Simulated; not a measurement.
## CuO: a failed or faulty run and its cure

System: CuO (P1, 4 atoms in the cell).
Method of run A: DFT PBEsol, scalar-relativistic, plane waves, PAW, no spin polarisation.

The structure derives from an entry of the Crystallography Open Database. The run did not end well. Text and figures count atoms from 1; the logs count them from 0 in places.

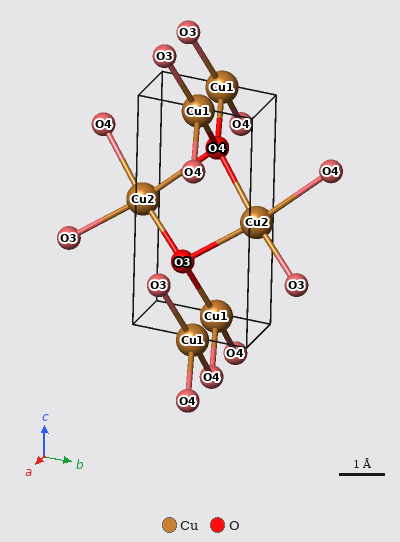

Fig. 1: The starting structure (ball-and-stick view of the cell of the calculation, seen slightly off an axis; neighbours outside the cell are drawn fainter; atoms are numbered from 1 in the order of the input). An atom can appear more than once, as a periodic image. Near neighbours in the periodic cell (some may lie outside the picture): Cu has 3 O at 1.66 to 2.06 Å; Cu has 4 O at 1.79 to 2.11 Å; O has 3 Cu at 1.79 to 1.97 Å; O has 4 Cu at 1.66 to 2.11 Å.

Input file, run A:
```yaml
crystal:
  lattice:
    - [2.34465, -1.7134, 0.0]
    - [2.34465, 1.7134, 0.0]
    - [-0.86055, 0.0, 5.05944]
  atoms:
    - { symbol: Cu, position: [0.0325001509, 0.5325230536, -0.0103448684] }
    - { symbol: Cu, position: [0.4693985391, -0.0467476187, 0.4877610113] }
    - { symbol: O, position: [0.5561675668, 0.3325489066, 0.2626494363] }
    - { symbol: O, position: [0.3778979729, 0.5740075339, 0.7651861412] }
basis:
  ecutwfc: 420
kpoints:
  mp_grid: { grid: [8, 8, 4] }
hamiltonian:
  xc: pbesol
scf:
  occupations: { method: gaussian, width: 0.1 }
output:
  forces: true
  stress: true
  eigenvalues: true
relax:
  adjacent_minimum: "off"
  f_tol: 0.005
  max_steps: 2
  cell: { stress_tol: 0.05 }
```

Launched with:
```bash
dft run input.yaml --threads 1 --pin off --max-ram 2560MiB --backend cpu --events-out ev --progress --plain --runs-dir out
```

Hardware: 1 thread of Intel Xeon (Sapphire Rapids), 192 GiB of memory available, shared host.

Output, shortened to warnings, some set-up lines, iterations and results (run A):
```
Error: variable-cell relaxation did not converge after 2 steps: max|allowed force component| = 2.79e0 eV/Å (threshold 5.0e-3), largest principal stress residual = 1.53e1 GPa on the free part of the cell (threshold 5.0e-2). Raise `relax.max_steps` over both its present limit and 2, loosen the thresholds, or start from a cell closer to the target (`relax.cell.p_target` or …
Basis set: ecut = 420 eV, 789 PW (Γ), exchange–correlation on 40×40×72 points (8 copies of the dense FFT grid, shifted against one another)
Symmetry: 1 space group operations
k-points: 132 of 256 (time reversal used)
Initial density: superposition of atomic densities (neutral atoms: chi_scale 0, normalization atom), corrected by the library's trained network
[...]
SCF iter   1: F=—  HF=-14295.488497 eV  |F-HF|=—  |Δ(HF+E_count)|=         —  Δρ=1.78e-2  dr2=8.43e-2  ethr=1.77e-3  ⟨swp⟩=5.2  Hψ=13743  notcnv=0
SCF iter   2: F=—  HF=-14295.467141 eV  |F-HF|=—  |Δ(HF+E_count)|=   2.14e-2  Δρ=7.18e-3  dr2=1.79e-2  ethr=1.69e-4  ⟨swp⟩=2.6  Hψ=7542  notcnv=0  defer=52
SCF iter   3: F=—  HF=-14295.463252 eV  |F-HF|=—  |Δ(HF+E_count)|=   3.89e-3  Δρ=2.63e-3  dr2=2.47e-3  ethr=3.57e-5  ⟨swp⟩=2.4  Hψ=6120  notcnv=0  defer=52
SCF iter   4: F=—  HF=-14295.462711 eV  |F-HF|=—  |Δ(HF+E_count)|=   5.41e-4  Δρ=8.66e-4  dr2=2.20e-4  ethr=4.95e-6  ⟨swp⟩=2.6  Hψ=6425  notcnv=0  defer=52
SCF iter   5: F=—  HF=-14295.462721 eV  |F-HF|=—  |Δ(HF+E_count)|=   1.02e-5  Δρ=5.31e-4  dr2=8.99e-5  ethr=4.39e-7  ⟨swp⟩=2.5  Hψ=6174  notcnv=0  defer=52
[...]
SCF 1 converged in 9 iterations: F = -14295.462739 eV  dr2 = 6.84e-9
[...]
SCF iter  12: F=—  HF=-14295.840560 eV  |F-HF|=—  |Δ(HF+E_count)|=  2.00e-11  Δρ=6.60e-7  dr2=1.51e-10  ethr=1.98e-12  ⟨swp⟩=2.0  Hψ=5877  notcnv=0
SCF iter  13: F=—  HF=-14295.840560 eV  |F-HF|=—  |Δ(HF+E_count)|=  7.28e-12  Δρ=3.53e-7  dr2=4.51e-11  ethr=1.00e-12  ⟨swp⟩=4.0  Hψ=14421  notcnv=0
SCF iter  14: F=-14295.840560 eV  HF=-14295.840560 eV  |F-HF|=4.18e-11  |Δ(HF+E_count)|=  3.64e-12  Δρ=2.99e-7  dr2=3.01e-11  ethr=1.00e-12  ⟨swp⟩=4.0  Hψ=12252  notcnv=0
SCF 2 converged in 14 iterations: F = -14295.840560 eV  dr2 = 3.01e-11
relax step   2: F+E_penalty+E_count = -14295.84055990 eV  Δ(F+E_penalty+E_count) = -3.778e-1 eV  max|allowed force component| = 2.792e0 eV/Å  Δτ_max = 0.0531 Å  P = +2.880 …
Step failed. What follows is not a result of the run: it is the report of the last solve that finished, which converged after 14 SCF iterations.
Free energy (F): -14295.840560 eV
Harris-Foulkes:  -14295.840560 eV  (|F-HF|=4.18e-11)
Internal energy: -14295.830442 eV  (E = F + TS)
E sigma→0 (E₀):  -14295.835501 eV
Entropy (-TS):   -0.010118 eV (-2.529 meV/atom)
Fermi energy:    11.924374 eV
--- Per-component energies (eV) ---
  E_band       = -866.320366
  E_kinetic    = 942.425270
  E_local      = -9720.916924  (includes V_loc(G=0)·N_el)
  E_nonlocal   = 883.549865
  E_hartree    = 4203.974635
  E_xc         = -320.694374
  E_vxc        = -413.772092  (∫ρ·V_xc dr)
  E_paw        = -3555.098421  (= ΣΔE_a)
  E_vpaw       = -965.561140  (= ΣTr[D̂ρ^β])
  E_aug_tail   = 0.005401  (compensation charges beyond the density's cutoff)
  E_ewald      = -6729.558874
  E_core_change = 0.482980  (= ΣΔE_core)
  E_smearing   = -0.010118  (= −TS)
  E_closure    = 0.000000  (closes the sum)
  Σ components = -14295.840560   (vs F -14295.840560, Δ=0.00e0)
--- Forces (eV/Å), atoms counted from 1 ---
  atom   1  Cu    -2.79167150     1.17313910     1.90879289
  atom   2  Cu    -0.71469351    -0.14405117     1.18901902
  atom   3  O      1.36170663     0.50269415    -0.89750924
  atom   4  O      2.14465827    -1.53178224    -2.20030220
  max |Σ_I F_I| component: 4.81e-7 eV/Å
--- Stress (GPa, compression-positive) ---
        4.083552      -3.695778     -10.062282
       -3.695778      -0.514680       1.616461
      -10.062282       1.616461       2.871915
  P = ⅓ Tr σ = 2.1469 GPa (21.469 kbar)
End of that report.
Error: variable-cell relaxation did not converge after 2 steps: max|allowed force component| = 2.79e0 eV/Å (threshold 5.0e-3), largest principal stress residual = 1.53e1 GPa on the free part of the cell (threshold 5.0e-2). Raise `relax.max_steps` over both its present limit and 2, loosen the …
```

> Diagnose this run and give a change of the input that cures it.

The run did not converge: “variable-cell relaxation did not converge after 2 steps: max|allowed force component| = 2.79e0 eV/Å (threshold 5.0e-3), largest principal stress residual = 1.53e1 GPa on the free part of the cell (threshold 5.0e-2). Raise `relax.max_steps` over both its present limit and 2, loosen the thresholds, or start from a cell closer to the target (`relax.cell.p_target` or `relax.cell.sigma_target`) …” Its last values aren't those of a finished run.

A run of the same system that converges differs from this input as follows (lines with − go, lines with + come):
```diff
-  max_steps: 2
+  max_steps: 100
```

Output, shortened to warnings, some set-up lines, iterations and results (run B):
```
Basis set: ecut = 420 eV, 789 PW (Γ), exchange–correlation on 40×40×72 points (8 copies of the dense FFT grid, shifted against one another)
Symmetry: 1 space group operations
k-points: 132 of 256 (time reversal used)
Initial density: superposition of atomic densities (neutral atoms: chi_scale 0, normalization atom), corrected by the library's trained network
[...]
SCF iter   1: F=—  HF=-14295.488497 eV  |F-HF|=—  |Δ(HF+E_count)|=         —  Δρ=1.78e-2  dr2=8.43e-2  ethr=1.77e-3  ⟨swp⟩=5.2  Hψ=13743  notcnv=0
SCF iter   2: F=—  HF=-14295.467141 eV  |F-HF|=—  |Δ(HF+E_count)|=   2.14e-2  Δρ=7.18e-3  dr2=1.79e-2  ethr=1.69e-4  ⟨swp⟩=2.6  Hψ=7542  notcnv=0  defer=52
SCF iter   3: F=—  HF=-14295.463252 eV  |F-HF|=—  |Δ(HF+E_count)|=   3.89e-3  Δρ=2.63e-3  dr2=2.47e-3  ethr=3.57e-5  ⟨swp⟩=2.4  Hψ=6120  notcnv=0  defer=52
SCF iter   4: F=—  HF=-14295.462711 eV  |F-HF|=—  |Δ(HF+E_count)|=   5.41e-4  Δρ=8.66e-4  dr2=2.20e-4  ethr=4.95e-6  ⟨swp⟩=2.6  Hψ=6425  notcnv=0  defer=52
SCF iter   5: F=—  HF=-14295.462721 eV  |F-HF|=—  |Δ(HF+E_count)|=   1.02e-5  Δρ=5.31e-4  dr2=8.99e-5  ethr=4.39e-7  ⟨swp⟩=2.5  Hψ=6174  notcnv=0  defer=52
[... 162 lines ...]
SCF iter   3: F=—  HF=-14296.570590 eV  |F-HF|=—  |Δ(HF+E_count)|=   1.24e-9  Δρ=5.91e-6  dr2=7.86e-9  ethr=1.00e-12  ⟨swp⟩=6.5  Hψ=19686  notcnv=0
SCF iter   4: F=—  HF=-14296.570590 eV  |F-HF|=—  |Δ(HF+E_count)|=   2.49e-9  Δρ=1.24e-6  dr2=3.54e-10  ethr=8.77e-12  ⟨swp⟩=2.0  Hψ=7190  notcnv=0
SCF iter   5: F=-14296.570590 eV  HF=-14296.570590 eV  |F-HF|=1.82e-11  |Δ(HF+E_count)|=  1.27e-10  Δρ=2.48e-7  dr2=1.52e-11  ethr=1.00e-12  ⟨swp⟩=4.2  Hψ=14326  notcnv=0
SCF 21 converged in 5 iterations: F = -14296.570590 eV  dr2 = 1.52e-11
relax step  21: F+E_penalty+E_count = -14296.57058976 eV  Δ(F+E_penalty+E_count) = -4.347e-5 eV  max|allowed force component| = 9.369e-5 eV/Å  Δτ_max = 0.0000 Å  P = -0.003 …
basis re-selected at this cell: Δ(F+E_penalty+E_count) = -4.347e-5 eV, ΔP = +0.001 GPa vs the last step (what re-selecting the basis moved, of the pressure what is left beyond the Pulay correction that the steps carried, after the strain that the cell walked since its last selection, with what the …
SCF converged after 5 iterations
Free energy (F): -14296.570590 eV
Harris-Foulkes:  -14296.570590 eV  (|F-HF|=1.82e-11)
Internal energy: -14296.562361 eV  (E = F + TS)
E sigma→0 (E₀):  -14296.566475 eV
Entropy (-TS):   -0.008229 eV (-2.057 meV/atom)
Fermi energy:    11.461273 eV
--- Per-component energies (eV) ---
  E_band       = -903.946614
  E_kinetic    = 942.108450
  E_local      = -10011.327884  (includes V_loc(G=0)·N_el)
  E_nonlocal   = 879.644503
  E_hartree    = 4329.994084
  E_xc         = -320.958257
  E_vxc        = -414.118985  (∫ρ·V_xc dr)
  E_paw        = -3552.150651  (= ΣΔE_a)
  E_vpaw       = -960.246801  (= ΣTr[D̂ρ^β])
  E_aug_tail   = 0.005436  (compensation charges beyond the density's cutoff)
  E_ewald      = -6564.361022
  E_core_change = 0.482980  (= ΣΔE_core)
  E_smearing   = -0.008229  (= −TS)
  E_closure    = 0.000000  (closes the sum)
  Σ components = -14296.570590   (vs F -14296.570590, Δ=0.00e0)
--- Forces (eV/Å), atoms counted from 1 ---
  atom   1  Cu     0.00007366     0.00009369     0.00002216
  atom   2  Cu    -0.00002763    -0.00000369     0.00001903
  atom   3  O     -0.00003129    -0.00000729     0.00003530
  atom   4  O     -0.00001471    -0.00008272    -0.00007657
  max |Σ_I F_I| component: 7.48e-8 eV/Å
--- Stress (GPa, compression-positive) ---
       -0.031710      -0.000137      -0.002580
       -0.000137       0.030809       0.000089
       -0.002580       0.000089      -0.007632
  P = ⅓ Tr σ = -0.0028 GPa (-0.028 kbar)
--- Relaxed structure (16 steps of the walk, 16 accepted, 5 SCFs on fresh bases) ---
  F+E_penalty+E_count = -14296.57058976 eV   max|allowed force component| = 9.369e-5 eV/Å   (the final SCF, on the basis selected at the relaxed cell)
  cell:  # Å, volume = 42.6452 Å³
    - [2.04460416190693, -2.040812695060157, 0.16171099634528588]
    - [2.044604874104251, 2.04081366964487, 0.16170188721495085]
    - [-0.4014843913461321, -1.3627868503098192e-5, 5.078326734383918]
  atoms:
[...]
```

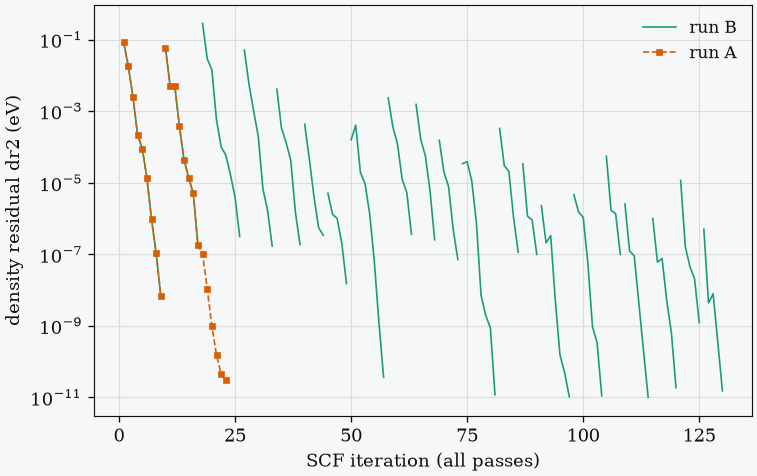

Fig. 2: Convergence of the two runs: density residual dr2 against the SCF iteration. A break in a curve parts two SCF passes. Run B takes 130 iterations in all, and run A stops after 23.

The two runs side by side:

| quantity | run A | run B |
| --- | --- | --- |
| outcome | not converged | converged |
| free energy per atom (eV) | – | −3574.1426 |
| gap on the mesh (eV) | – | 0.00 |
| pressure (GPa) | – | 0.00 |
| volume per atom (Å³) | – | 10.66 |
| largest force (eV/Å) | – | 0.000 |
| SCF iterations | – | 130 |
| irreducible k-points | – | 132 |
| wall time (shared host) | 42 s | 6.3 min |

Notes on run B: The run has no spin polarisation, so a magnetic state may lie lower.
